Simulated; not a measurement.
**A series of single points on HfO2**

System: HfO2 (Amm2, 12 atoms in the cell).
Method: DFT r2SCAN, scalar-relativistic, plane waves, PAW, no spin polarisation.

The 7 runs differ only in the geometry, by a shift of atoms along one path in a fixed cell. The shift s is measured from run 4: Hf1 moves along the Cartesian direction (0.71, −0.71, 0.00). The structure derives from an entry of the Crystallography Open Database.

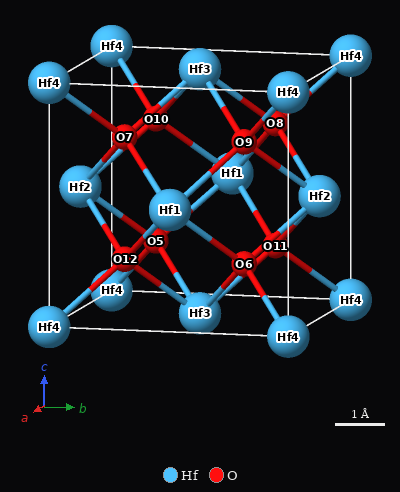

Figure 1. The structure of run 4 (ball-and-stick view of the cell of the calculation, seen slightly off an axis; atoms are numbered from 1 in the order of the input).

## Input of run 4
```yaml
crystal:
  lattice:
    - [5.115, 0.0, 0.0]
    - [0.0, -5.115, 0.0]
    - [0.0, 0.0, -5.115]
  atoms:
    - { symbol: Hf, position: [0.0069120897, 0.5069120897, 0.5] }
    - { symbol: Hf, position: [0.5, 0.0, 0.5] }
    - { symbol: Hf, position: [0.5, 0.5, 0.0] }
    - { symbol: Hf, position: [0.0, 0.0, 0.0] }
    - { symbol: O, position: [0.25, 0.25, 0.25] }
    - { symbol: O, position: [0.75, 0.75, 0.25] }
    - { symbol: O, position: [0.75, 0.25, 0.75] }
    - { symbol: O, position: [0.25, 0.75, 0.75] }
    - { symbol: O, position: [0.75, 0.75, 0.75] }
    - { symbol: O, position: [0.25, 0.25, 0.75] }
    - { symbol: O, position: [0.25, 0.75, 0.25] }
    - { symbol: O, position: [0.75, 0.25, 0.25] }
basis:
  ecutwfc: 500
kpoints:
  mp_grid: { grid: [6, 6, 6] }
hamiltonian:
  xc: r2scan
scf:
  occupations: { method: gaussian, width: 0.05 }
output:
  forces: true
  stress: true
  eigenvalues: true
```

Command:
```bash
dft run input.yaml --threads 2 --pin off --max-ram 5120MiB --backend cpu --events-out ev --progress --plain --runs-dir out
```

Run 6 differs from it as follows:
```diff
-    - { symbol: Hf, position: [0.0069120897, 0.5069120897, 0.5] }
+    - { symbol: Hf, position: [0.0172802244, 0.5172802244, 0.5] }
```

## Results, with one run withheld

| run | shift s of Hf1 (Å) | free energy per atom, from the lowest run given (meV) | pressure (GPa) | gap on the mesh (eV) | force along the path (eV/Å) |
| --- | --- | --- | --- | --- | --- |
| 1 | −0.2500 | 24.09 | −7.20 | 3.94 | 3.125 |
| 2 | −0.1500 | 5.45 | −8.13 | 4.14 | 1.419 |
| 3 | −0.0250 | 0.00 | −8.41 | 4.21 | −0.343 |
| 4 | 0.0000 | 1.08 | −8.35 | 4.19 | −0.691 |
| 5 | 0.0250 | 2.89 | −8.26 | 4.17 | −1.048 |
| 6 | 0.0750 | ? | ? | ? | ? |
| 7 | 0.1250 | 18.08 | −7.49 | 3.99 | −2.657 |

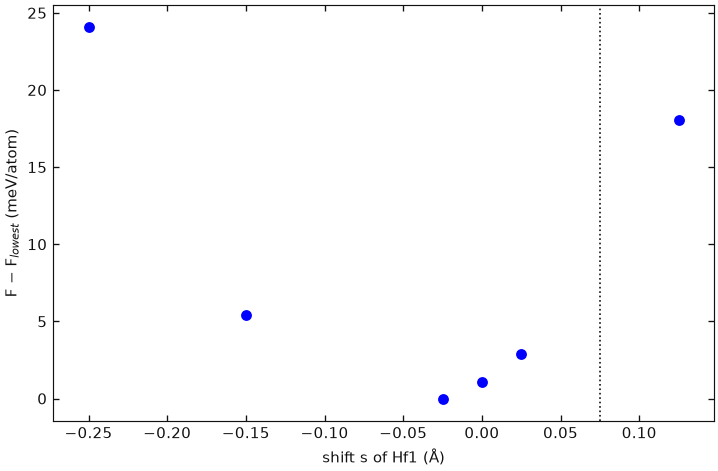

Figure 2. Free energy per atom of the runs given; the dotted line marks run 6.

What should run 6 give?

A cubic polynomial in the coordinate, fitted to the 6 runs given, misses them by at most 0.10 meV per atom. With x = s + 0.0458, it reads F = −0.50518 + 6.6211 x + 608.83 x² − 64.649 x³ (meV per atom). At run 6 it gives 9.07 meV per atom, and the run itself gives 8.81. The slope of the fit gives a force −dF/ds of −1.811 eV/Å along the path (summed over the atoms that move), and the printed forces give −1.808 eV/Å. The fit has its minimum at s = −0.0512 Å. The gap on the mesh lies between 3.94 eV (run 1) and 4.21 eV (run 3); run 6 has 4.10 eV. These are gaps of this functional on this mesh, which can miss the band edges; they aren't the measured gap.

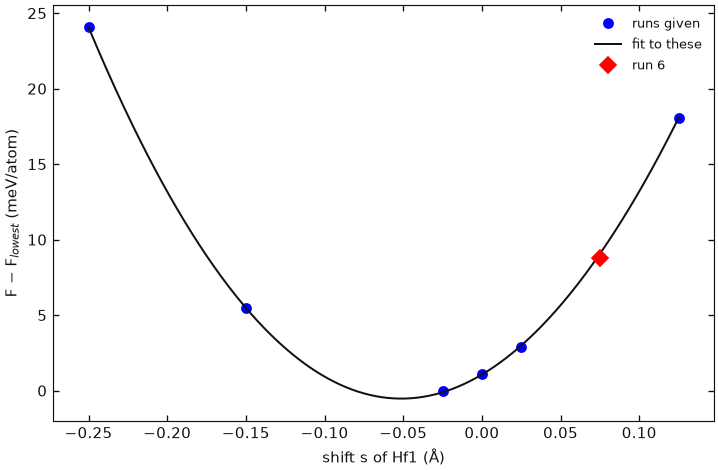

Figure 3. The fit and the withheld run.

## Output, shortened to warnings, some set-up lines, iterations and results (run 6)
```
Basis set: ecut = 500 eV, 3407 PW (Γ), exchange–correlation on 160×160×160 points (64 copies of the dense FFT grid, shifted against one another)
Symmetry: 4 space group operations
k-points: 52 of 216 (time reversal used)
Initial density: superposition of atomic densities (neutral atoms: chi_scale 0, normalization atom), corrected by the library's trained network
[...]
SCF iter   1: F=—  HF=-67504.309372 eV  |F-HF|=—  |Δ(HF+E_count)|=         —  Δρ=1.17e-2  dr2=1.75e-1  dr2_τ=8.75e-1  ethr=1.77e-3  ⟨swp⟩=5.6  Hψ=14875  notcnv=0  defer=108
SCF iter   2: F=—  HF=-67504.533473 eV  |F-HF|=—  |Δ(HF+E_count)|=   2.24e-1  Δρ=5.76e-3  dr2=3.81e-2  dr2_τ=5.70e-3  ethr=1.15e-4  ⟨swp⟩=2.0  Hψ=9865  notcnv=0  defer=431
SCF iter   3: F=—  HF=-67504.533014 eV  |F-HF|=—  |Δ(HF+E_count)|=   4.60e-4  Δρ=3.37e-3  dr2=6.42e-3  dr2_τ=1.60e-3  ethr=2.51e-5  ⟨swp⟩=2.0  Hψ=7130  notcnv=0  defer=223
SCF iter   4: F=—  HF=-67504.533404 eV  |F-HF|=—  |Δ(HF+E_count)|=   3.90e-4  Δρ=1.06e-3  dr2=1.02e-3  dr2_τ=1.66e-4  ethr=4.22e-6  ⟨swp⟩=2.0  Hψ=5809  notcnv=0  defer=223
SCF iter   5: F=—  HF=-67504.533467 eV  |F-HF|=—  |Δ(HF+E_count)|=   6.31e-5  Δρ=2.07e-4  dr2=3.08e-5  dr2_τ=5.54e-6  ethr=6.74e-7  ⟨swp⟩=2.0  Hψ=8093  notcnv=0  defer=223
SCF iter   6: F=—  HF=-67504.533492 eV  |F-HF|=—  |Δ(HF+E_count)|=   2.45e-5  Δρ=8.74e-5  dr2=8.47e-6  dr2_τ=1.45e-6  ethr=2.03e-8  ⟨swp⟩=2.0  Hψ=7569  notcnv=0  defer=223
SCF iter   7: F=—  HF=-67504.533491 eV  |F-HF|=—  |Δ(HF+E_count)|=   1.18e-6  Δρ=1.85e-5  dr2=4.75e-7  dr2_τ=4.23e-8  ethr=5.57e-9  ⟨swp⟩=2.0  Hψ=7473  notcnv=0  defer=223
SCF iter   8: F=—  HF=-67504.533491 eV  |F-HF|=—  |Δ(HF+E_count)|=   2.08e-7  Δρ=8.13e-6  dr2=8.86e-8  dr2_τ=1.22e-8  ethr=6.58e-11  ⟨swp⟩=10.1  Hψ=20082  notcnv=0
SCF iter   9: F=-67504.533491 eV  HF=-67504.533491 eV  |F-HF|=2.07e-8  |Δ(HF+E_count)|=   4.37e-8  Δρ=4.51e-6  dr2=2.33e-8  dr2_τ=4.06e-9  ethr=5.83e-11  ⟨swp⟩=5.1  Hψ=17590  …
SCF 1 converged in 9 iterations: F = -67504.533491 eV  dr2 = 2.33e-8
SCF converged after 9 iterations
Free energy (F): -67504.533491 eV
Harris-Foulkes:  -67504.533491 eV  (|F-HF|=2.07e-8)
Internal energy: -67504.533491 eV  (E = F + TS)
E sigma→0 (E₀):  -67504.533491 eV
Fermi energy:    17.318788 eV
--- Per-component energies (eV) ---
  E_band       = 12.432316
  E_kinetic    = 3087.695545
  E_local      = -23278.060049  (includes V_loc(G=0)·N_el)
  E_nonlocal   = -4612.108656
  E_hartree    = 10656.339724
  E_xc         = -1721.150319
  E_vxc        = -2016.940361  (∫ρ·V_xc dr)
  E_paw        = -29081.404951  (= ΣΔE_a)
  E_vpaw       = 5408.934177  (= ΣTr[D̂ρ^β])
  E_aug_tail   = 0.008249  (compensation charges beyond the density's cutoff)
  E_vtau       = 110.216656  (kinetic-family band-sum trace: ∫τ·v_τ [+ j·A + Jᵃ·Aᵃ] dr)
  E_ewald      = -22556.883594
  E_core_change = 1.030560  (= ΣΔE_core)
  E_smearing   = -0.000000  (= −TS)
  E_closure    = -0.000000  (closes the sum)
  Σ components = -67504.533491   (vs F -67504.533491, Δ=0.00e0)
--- Forces (eV/Å), atoms counted from 1 ---
  atom   1  Hf    -1.27839368     1.27839368     0.00000000
  atom   2  Hf     0.81931889    -0.81931889     0.00000000
  atom   3  Hf     0.81523628     0.78500055     0.00000000
  atom   4  Hf    -0.78500055    -0.81523628     0.00000000
  atom   5  O      0.05635356    -0.07059403    -0.01035942
  atom   6  O      0.07059403    -0.05635356    -0.01035942
  atom   7  O     -0.04094813     0.04094813    -0.09095400
  atom   8  O      0.12840293    -0.12840293    -0.06264663
  atom   9  O      0.07059403    -0.05635356     0.01035942
  atom  10  O      0.05635356    -0.07059403     0.01035942
  atom  11  O      0.12840293    -0.12840293     0.06264663
  atom  12  O     -0.04094813     0.04094813     0.09095400
  max |Σ_I F_I| component: 3.43e-5 eV/Å
--- Stress (GPa, compression-positive) ---
       -7.993583      -0.491949       0.000000
       -0.491949      -7.993583       0.000000
        0.000000       0.000000      -7.879272
  P = ⅓ Tr σ = -7.9555 GPa (-79.555 kbar)
```

Notes: Spin–orbit coupling is left out, which matters for Hf.

Cost: 7 timed runs behind this (r2SCAN single point; inputs of 12 atoms) needed 72 to 99 s of wall time each (median 89 s), on 2 threads of Intel Xeon Platinum 8259CL (Skylake/Cascade Lake). The hosts were shared, and the program was a development build.
